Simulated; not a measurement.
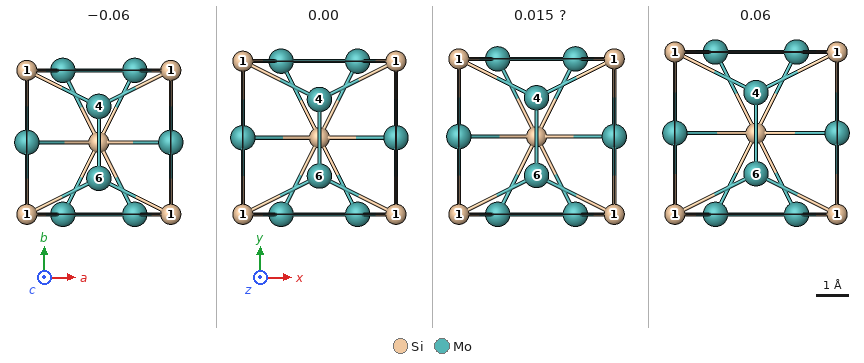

Solid SiMo3 (Pm-3n): the cell is strained equally along x and y, with the atoms kept at their fractional coordinates. x, y and z are the Cartesian axes of the input. A ball-and-stick model of the cell of the calculation, seen along the c axis.

Theory: DFT PBE, scalar-relativistic, plane waves, PAW. Set-up: plane-wave cutoff 420 eV; k-point mesh 8 × 8 × 8; occupations gaussian; smearing width 0.15 eV; no spin polarisation. Energies (free energies at the smearing named) are counted from the relaxed crystal.

```
 strain  E − E(ref) (meV/atom)
−0.0600                  243.4
−0.0450                  130.7
−0.0300                   55.5
−0.0150                   13.3
 0.0000                    0.0
 0.0150                      ?
 0.0300                   45.8
 0.0450                   98.5
 0.0525                  131.1
 0.0600                  167.5
```

One row is withheld. What is its energy?

A straight line between the two neighbours gives 22.9 meV/atom. A cubic through the four nearest rows (−0.0150, 0.0000, 0.0300, 0.0450) gives, with Lagrange weights, (−0.1667)(13.3) + (0.6667)(0.0) + (0.6667)(45.8) + (−0.1667)(98.5) = 11.9 meV/atom. The calculation gives 12.0 meV/atom, so the cubic is 0.1 meV/atom too low and the straight line 10.9 meV/atom too high, as the curve bends upwards here.

The whole profile:

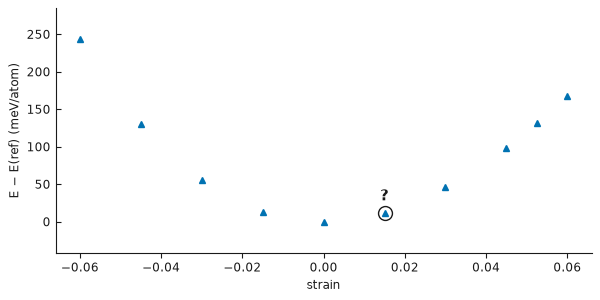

Run times: 10 of the runs behind this (PBE single point; inputs of 8 atoms) needed 17 to 30 s of wall time each (median 27 s), on 2 threads of AMD EPYC (Zen 3). Launch command: `dft run input.yaml --threads 2 --pin off --max-ram 5120MiB --backend cpu --events-out ev --progress --plain --runs-dir out`. The hosts were shared, and the program was a development build.
